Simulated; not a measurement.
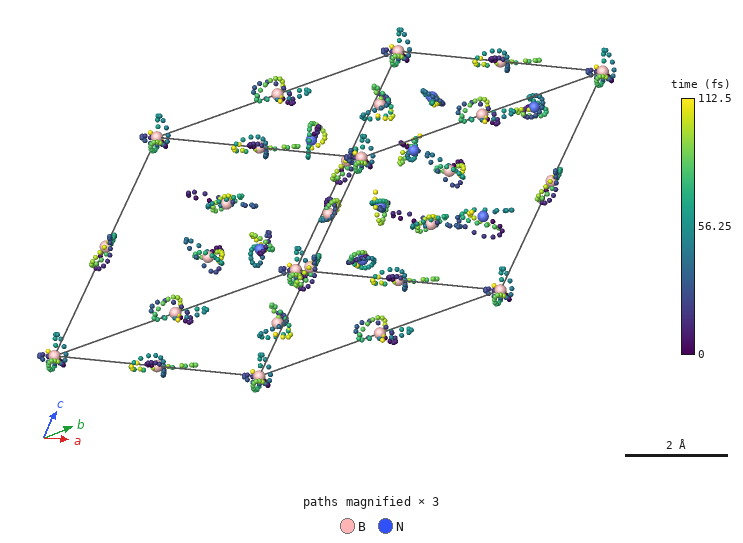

A Born-Oppenheimer molecular dynamics run of a 16-atom cell of BN (set up in F-43m), 112 fs long. Dots mark each atom's position at evenly spaced times, coloured by time; spheres stand at the starting positions. The excursions are magnified 3 times. Seen from a free direction in the reduced simulation cell.

All numbers below come from DFT PBE, scalar-relativistic, plane waves, PAW. Set-up: plane-wave cutoff 420 eV; k-point mesh 2 × 2 × 2; Fermi-Dirac smearing 0.155 eV; volume 1.06 times that of the reference cell; Nosé-Hoover thermostat (NVT); set temperature 1800 K; time step 0.75 fs.

What do the traces tell about the motion?

In the second half of the run the atoms are, in the root-mean-square, this far from where they began (common drift taken out): B 0.11 Å, N 0.09 Å. The run lasts only 112 fs, too short to tell vibration from diffusion. The conserved quantity stays between 0 and 0.73 meV per atom of its start. A straight-line fit has a slope that amounts to +0.12 meV per atom over 112 fs (under 0.1 % of the mean kinetic energy), and the ripple about it is 0.3 % of the kinetic energy's fluctuation. With a drift under 2 % and a ripple under 7 %, the integration is accurate.

Run time: the PBE dynamics run behind this (16 atoms in its input) took 49 s on 4 threads (processor not recorded). Launch command: `dft run input.yaml --threads 4 --pin off --max-ram 5120MiB --backend cpu --events-out ev --progress --plain --runs-dir out`. The program was a development build.
